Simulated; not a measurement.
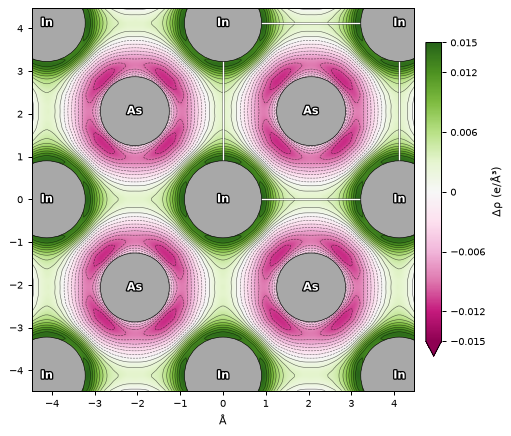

InAs. Difference of the valence pseudo-densities of two functionals at the same geometry, on the (011) plane of the calculation cell: one of PBEsol and r2SCAN less the other.

Both computed with an electronic-structure code (plane waves, PAW), on the same k-point mesh. Grey discs cover the atomic cores.

Q: Which was subtracted from which, and what does the map show?

A: It is PBEsol less r2SCAN. Against r2SCAN, PBEsol gives more density around In (+0.012 e/Å³ on average at 1.1 Å from the nucleus), less density around As (−0.008 e/Å³ on average at 1.0 Å from the nucleus) and a change of −0.004 e/Å³ at the midpoint of In–As.

Time and hardware: of two timed runs behind this (inputs of 2 atoms), the shorter took 1.2 s of wall time and the longer 3 s, on 2 threads of Arm Neoverse V1. The hosts were shared, and the program was a development build.
